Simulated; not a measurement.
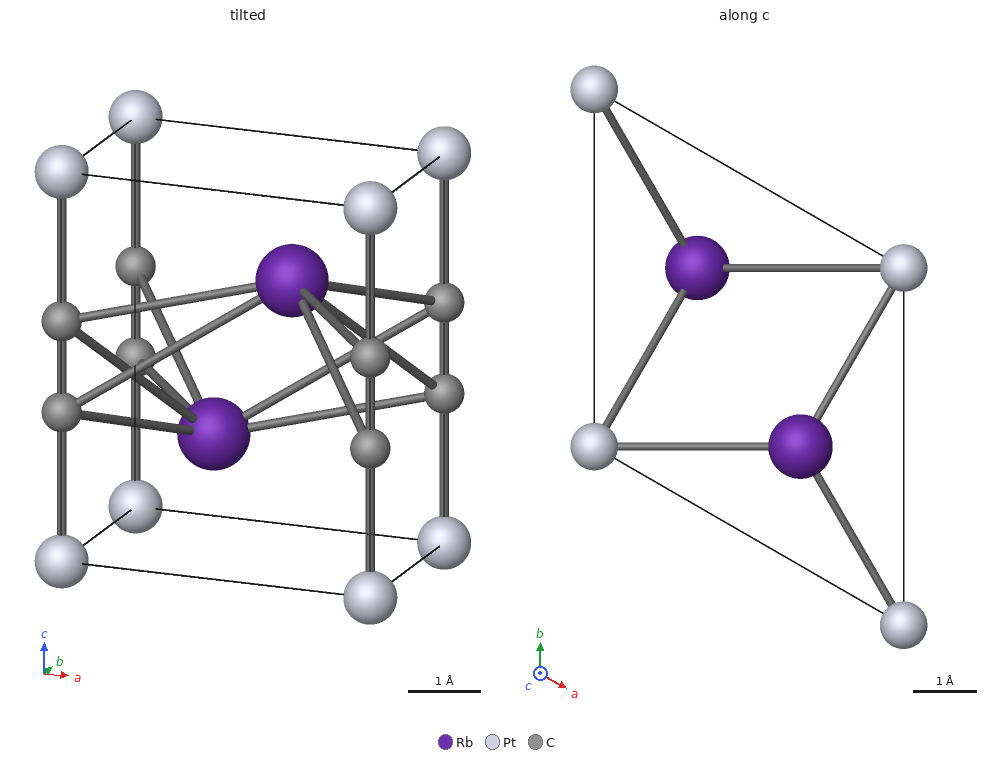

Figure: ball-and-stick view slightly off an axis and along the c axis. Lines trace the edges of the conventional unit cell.

Rb$_{2}$PtC$_{2}$, space group P-3m1 (No. 164), a = 5.676 Å, b = 5.676 Å, c = 5.501 Å, α = 90.00°, β = 90.00°, γ = 120.00°. Provenance: a structure listed in the Materials Project. The cell was then strained or its atoms displaced on purpose. It was run through an electronic-structure code as a DFT input.

This one geometry was computed with an electronic-structure code (DFT, plane waves, PAW) at three levels of theory: PBE, HSE06 and r2SCAN. It was relaxed with r2SCAN and then strained.

Question: How does the band gap change with the level of theory?

Answer: PBE: a gap of 1.33 eV, indirect; r2SCAN: a gap of 1.48 eV, indirect; HSE06: a gap of 2.10 eV, indirect.

Question: Collect the results in a table.

Answer:
| level | cutoff (eV) | k-mesh of the run's cell | gap (eV) | pressure (GPa) |
| --- | --- | --- | --- | --- |
| PBE | 420 | 6×6×6 | 1.33 | -4.5 |
| HSE06 | 420 | 6×6×4 | 2.10 | -5.3 |
| r2SCAN | 500 | 6×6×6 | 1.48 | -5.6 |

Gaps are taken on the k-mesh or band path of each run.

Wall time of the runs with 5 atoms in the input: PBE single point, 1.5 s; r2SCAN single point, 3.4 s; HSE06 single point, 83 s. They ran on 4 threads of Intel Xeon 6975P-C (Granite Rapids). The times give a sense of scale, and aren't a controlled comparison. The hosts were shared, and the program was a development build.
